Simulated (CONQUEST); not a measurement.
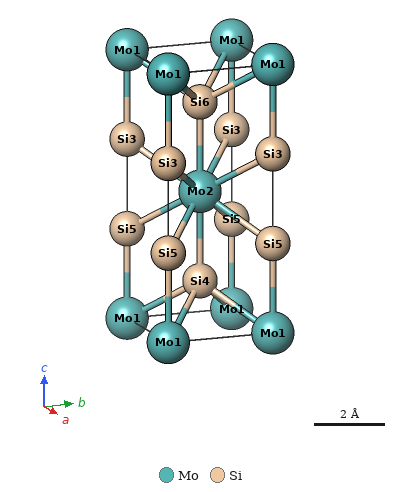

**Figure 1.** The structure (ball-and-stick view of the cell of the calculation, seen slightly off an axis; atoms are numbered from 1 in the order of the input). An atom can appear more than once, as a periodic image.

Single-point calculation at one volume of an equation of state of MoSi2

The run: single-point calculation at one volume of an equation of state of MoSi2 (6 atoms in the cell). Method and program: Kohn-Sham DFT of a periodic cell, PBEsol, PseudoDojo NC PBEsol, no spin polarisation (CONQUEST 1.3).

The structure derives from an entry of the Crystallography Open Database. It belongs to a series of runs on one base structure; here: volume scaled by 1.02.

Output:
```
Simulation cell dimensions:     6.0872 a0 x     6.0872 a0 x    14.9535 a0

      Atomic coordinates (a0)
         Atom         X         Y         Z  Species
            1    0.0000    0.0000    0.0000        1
            2    3.0436    3.0436    7.4768        1
            3    0.0000    0.0000    9.9740        2
            4    3.0436    3.0436    2.4972        2
            5    0.0000    0.0000    4.9795        2
            6    3.0436    3.0436   12.4563        2

         Monkhorst-Pack mesh:   8 x   8 x   4 gamma-centred
        This calculation includes non-local pseudopotentials,
         with a maximum core radius of      7.91802317

    Job title: Si2Mo
    Job to be run: static calculation

    Ground state search:
      Support functions represented with PAO basis
      1:1 PAO to SF mapping
      Non-spin-polarised electrons
      Solving for the K matrix using diagonalisation
      Using Fermi-Dirac smearing

    Integration grid size:     32 x   32 x   80

    Integration grid spacing:  0.190 a0 x 0.190 a0 x 0.187 a0

    Number of species:  2
    --------------------------------------------------------
    |   #  mass (au)  Charge (e)  SF Rad (a0)  NSF  Label  |
    --------------------------------------------------------
    |   1     95.940      14.000        8.180   19  Mo     |
    |   2     28.090       4.000        7.229   13  Si     |
    --------------------------------------------------------
          SCF tolerance:                 0.00000100
          SCF iterations:               100

    LibXC version:  6. 2. 2
    Using the GGA functional Perdew, Burke & Ernzerhof SOL
    Using the GGA functional Perdew, Burke & Ernzerhof SOL

           radial cut-off to be used is taken to be max PAO cut-off radius for this species:    7.918023

           greatest ang. mom. for making density from PAOs:  2

           radial cut-off to be used is taken to be max PAO cut-off radius for this species:    7.035999

           greatest ang. mom. for making density from PAOs:  2
    Minimum blocs/proc is     1280. Maximum blocs/proc is     1280
    set_atom_dens: In set_atomic_density, electrons :      44.000000000000
 matrix_size & matrix_size_padH =           90          90

    Screened ion int: energy:    -121.806609700053 Ha

    new_SC_potl: Starting.  Tolerance:  0.10000E-05

    PulayMixSC: Starting Pulay mixing, A_up =  0.500 A_dn =  0.500
    PulayMixSC: Spin non-polarised calculation.
          Harris-Foulkes Energy            :      -157.627541828753039 Ha
          GroundState Energy (E-(1/2)TS)   :      -157.627733767428055 Ha
          Free Energy (E-TS)               :      -157.627925706103071 Ha
          DFT Total Energy                 :      -157.387754454042124 Ha
          Total number of electrons        :        44.000000000002132
    PulayMixSC: Pulay iteration     1 residual:              0.45442E-02
          Harris-Foulkes Energy            :      -157.633713781794654 Ha
          GroundState Energy (E-(1/2)TS)   :      -157.633742149083218 Ha
          Free Energy (E-TS)               :      -157.633770516371783 Ha
          DFT Total Energy                 :      -157.288476043121335 Ha
          Total number of electrons        :        44.000023523519104
    PulayMixSC: Pulay iteration     2 residual:              0.42888E-02
          Harris-Foulkes Energy            :      -157.562964889251361 Ha
          GroundState Energy (E-(1/2)TS)   :      -157.563022072136334 Ha
          Free Energy (E-TS)               :      -157.563079255021307 Ha
          DFT Total Energy                 :      -157.547015119193247 Ha
          Total number of electrons        :        44.000033846059857
    PulayMixSC: Pulay iteration     3 residual:              0.12645E-02
          Harris-Foulkes Energy            :      -157.558497705912941 Ha
          GroundState Energy (E-(1/2)TS)   :      -157.558554949945005 Ha
          Free Energy (E-TS)               :      -157.558612193977069 Ha
          DFT Total Energy                 :      -157.557800708636250 Ha
          Total number of electrons        :        44.000050972923496
    PulayMixSC: Pulay iteration     4 residual:              0.22248E-03
          Harris-Foulkes Energy            :      -157.558339214724157 Ha
          GroundState Energy (E-(1/2)TS)   :      -157.558396101743369 Ha
          Free Energy (E-TS)               :      -157.558452988762582 Ha
          DFT Total Energy                 :      -157.558336337287471 Ha
          Total number of electrons        :        44.000053925365130
    PulayMixSC: Pulay iteration     5 residual:              0.31040E-04
          Harris-Foulkes Energy            :      -157.558336660817531 Ha
          GroundState Energy (E-(1/2)TS)   :      -157.558393479701692 Ha
          Free Energy (E-TS)               :      -157.558450298585825 Ha
          DFT Total Energy                 :      -157.558336603124758 Ha
          Total number of electrons        :        44.000055227829897
    PulayMixSC: Pulay iteration     6 residual:              0.27554E-05
          Harris-Foulkes Energy            :      -157.558337038128684 Ha
          GroundState Energy (E-(1/2)TS)   :      -157.558393858197718 Ha
          Free Energy (E-TS)               :      -157.558450678266752 Ha
          DFT Total Energy                 :      -157.558337036979367 Ha
          Total number of electrons        :        44.000054213888355
    PulayMixSC: Pulay iteration     7 residual:              0.71609E-06
    PulayMixSC: Reached SCF tolerance of  0.71609E-06 after      7 iterations
      | Number of electrons      =        44.000054
      |* band energy as 2Tr[K.H] =       -38.639758494916613 Ha
      |  screened ion-ion energy =      -121.806609700052732 Ha
      |  Ha correction           =         1.636492616231062 Ha
      |  XC correction           =         1.251549226096175 Ha
      | GS Energy as E-(1/2)TS   =      -157.558393858197718 Ha
      | Free Energy as E-TS      =      -157.558450678266752 Ha
      |* Harris-Foulkes energy   =      -157.558337038128684 Ha
      |* DFT total energy        =      -157.558337036979367 Ha
      |  estimated accuracy      =        -0.000000001149317 Ha

    force: Forces on atoms (Ha/a0)
    force:  Atom   X              Y              Z
    force:     1  -0.0000000000  -0.0000000000  -0.0000000000
    force:     2  -0.0000000000   0.0000000000   0.0000000000
    force:     3  -0.0000000000   0.0000000000  -0.0076497295
    force:     4  -0.0000000000   0.0000000000  -0.0076497295
    force:     5  -0.0000000000  -0.0000000000   0.0076497295
    force:     6   0.0000000000  -0.0000000000   0.0076497295

    force: Maximum force :        0.00764973(Ha/a0) on atom         5 in z direction
    force: Force Residual:        0.00624598 Ha/a0
    force: Total stress:          3.54720383     0.00000000     0.00000000 GPa
                             0.00000000     3.54720383     0.00000000
                             0.00000000     0.00000000     5.38623768
    force: Average pressure:     -4.16021512 GPa

    force: Finished force
    get_E_and_F: Change in energy during last step of electronic optimisation: -0.37731E-06

    BIBLIOGRAPHY: Please consider citing the following references in the conquest.bib file

    CONQUEST:         Bowler2002pt, Miyazaki2004, Nakata2020
    Basis:            Bowler2019
    DM:               Bowler:2006xr
    Pseudopotentials: Hamann2013, Bowler2019
    XC references from LibXC:
```

File coords.dat:
```
    6.0871719421     0.0000000000     0.0000000000
    0.0000000000     6.0871719421     0.0000000000
    0.0000000000     0.0000000000    14.9535183240
6
  0.0000000000   0.0000000000   0.0000000000 1 T T T
  0.5000000000   0.5000000000   0.5000000000 1 T T T
  0.0000000000   0.0000000000   0.6670000000 2 T T T
  0.5000000000   0.5000000000   0.1670000000 2 T T T
  0.0000000000   0.0000000000   0.3330000000 2 T T T
  0.5000000000   0.5000000000   0.8330000000 2 T T T
```

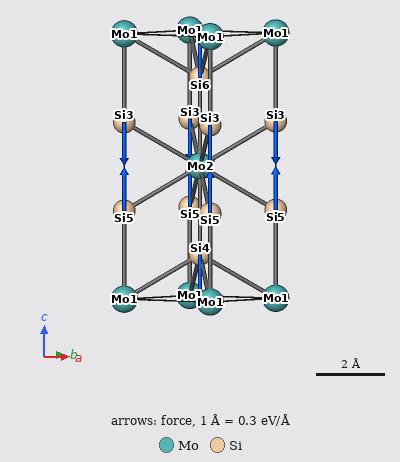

**Figure 2.** Forces on the atoms as blue arrows (ball-and-stick view of the cell of the calculation, seen at an oblique angle; atoms are numbered from 1 in the order of the input). The largest act on all 4 Si atoms (0.39 eV/Å). The geometry is not a stationary point of this energy.

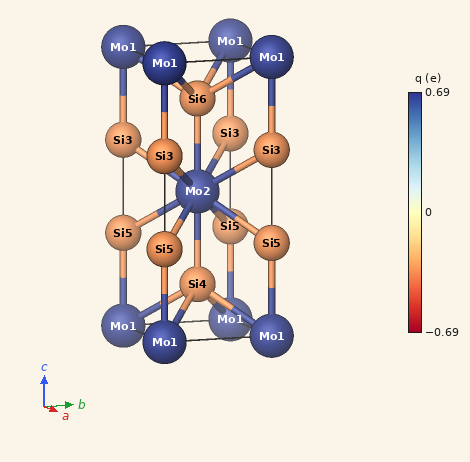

**Figure 3.** Mulliken charges, as the colour of each atom (ball-and-stick view of the cell of the calculation, seen slightly off an axis; atoms are numbered from 1 in the order of the input; Mulliken charges depend strongly on the basis). By element: Mo +0.66 and Si −0.33 e.

The run was set up as follows.

The input:
```
IO.Title Si2Mo
IO.Coordinates coords.dat
IO.FractionalAtomicCoords T
IO.Iprint 2
IO.Iprint_init 1
General.NumberOfSpecies 2
General.PseudopotentialType hamann
AtomMove.TypeOfRun static
AtomMove.FullStress T
Grid.PointsAlongX 32
Grid.PointsAlongY 32
Grid.PointsAlongZ 80
DM.SolutionMethod diagon
Diag.MPMesh T
Diag.GammaCentred T
Diag.MPMeshX 8
Diag.MPMeshY 8
Diag.MPMeshZ 4
Diag.kT 0.00183747
minE.SCTolerance 1e-6
SC.MaxIters 100
IO.AtomChargeOutput T
%block ChemicalSpeciesLabel
1 95.940 Mo
2 28.090 Si
%endblock
```

Launched with:
```bash
OMP_NUM_THREADS=1 Conquest
```

Results in brief:

```json
{"quantity": "outcome", "value": "converged"}
{"quantity": "space group (tolerance 0.01 Å)", "value": "I4/mmm (139)"}
{"quantity": "electrons treated", "value": "44"}
{"quantity": "free energy", "value": "−4287.3839 eV"}
{"quantity": "gap on the k-point mesh", "value": "none (metallic)"}
{"quantity": "pressure", "value": "−4.16 GPa"}
{"quantity": "largest force (length of the vector)", "value": "0.393 eV/Å"}
{"quantity": "hardware", "value": "1 thread of Intel Xeon (Sapphire Rapids), 32 GiB of memory available, shared host"}
{"quantity": "wall time", "value": "1.9 min"}
{"quantity": "peak memory", "value": "1 GiB"}
```
